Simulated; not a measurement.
The compound is AlGaP₂ (space group P3m1, No. 156), taken as the end point of a relaxation with DFT PBE, scalar-relativistic, plane waves, PAW.

```cif
data_structure
_symmetry_space_group_name_H-M 'P3m1'
_symmetry_Int_Tables_number 156
_cell_length_a 3.8847
_cell_length_b 3.8847
_cell_length_c 25.5573
_cell_angle_alpha 90.000
_cell_angle_beta 90.000
_cell_angle_gamma 120.000
_cell_volume 334.02
loop_
_atom_site_label
_atom_site_type_symbol
_atom_site_symmetry_multiplicity
_atom_site_Wyckoff_symbol
_atom_site_fract_x
_atom_site_fract_y
_atom_site_fract_z
_atom_site_occupancy
Al1 Al 1 b 0.33333 0.66667 0.00013 1
Al2 Al 1 c 0.66667 0.33333 0.12505 1
P1 P 1 b 0.33333 0.66667 0.09372 1
P2 P 1 c 0.66667 0.33333 0.21862 1
Al3 Al 1 b 0.33333 0.66667 0.24995 1
Al4 Al 1 c 0.66667 0.33333 0.37476 1
P3 P 1 b 0.33333 0.66667 0.34351 1
P4 P 1 c 0.66667 0.33333 0.46835 1
Ga1 Ga 1 b 0.33333 0.66667 0.50005 1
Ga2 Ga 1 c 0.66667 0.33333 0.62509 1
P5 P 1 b 0.33333 0.66667 0.59367 1
P6 P 1 c 0.66667 0.33333 0.71874 1
Ga3 Ga 1 b 0.33333 0.66667 0.75017 1
Ga4 Ga 1 c 0.66667 0.33333 0.87533 1
P7 P 1 b 0.33333 0.66667 0.84383 1
P8 P 1 c 0.66667 0.33333 0.96902 1
```

Describe how the polyhedra about Al and Ga are linked (bonds: Al–P below 2.7 Å and Ga–P below 2.7 Å).

Al: AlP4 tetrahedron, sharing corners with twelve neighbours; Ga: GaP4 tetrahedron, sharing corners with twelve neighbours.

They form a three-dimensional framework of corner-sharing tetrahedra.

Centre to centre across a shared corner: 3.88 to 3.91 Å.

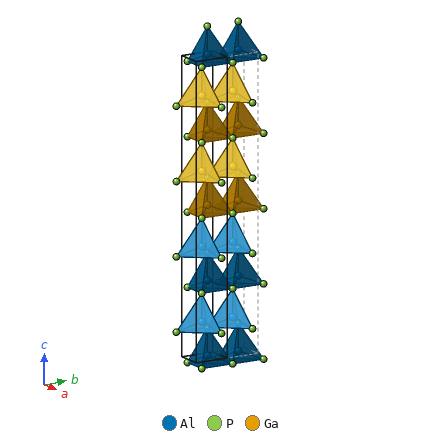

Polyhedra are drawn about Al and Ga (bonds: Al–P below 2.7 Å and Ga–P below 2.7 Å); other atoms are plain spheres.

Timing: the PBE cell relaxation behind this (16 atoms in its input) needed 2 min of wall time on 2 threads of Arm Neoverse V1, with a peak memory of 0.78 GiB. The command was `dft run input.yaml --threads 2 --pin off --max-ram 5120MiB --backend cpu --events-out ev --progress --plain --runs-dir out`. The host was shared, so the time is rough. The program was a development build.
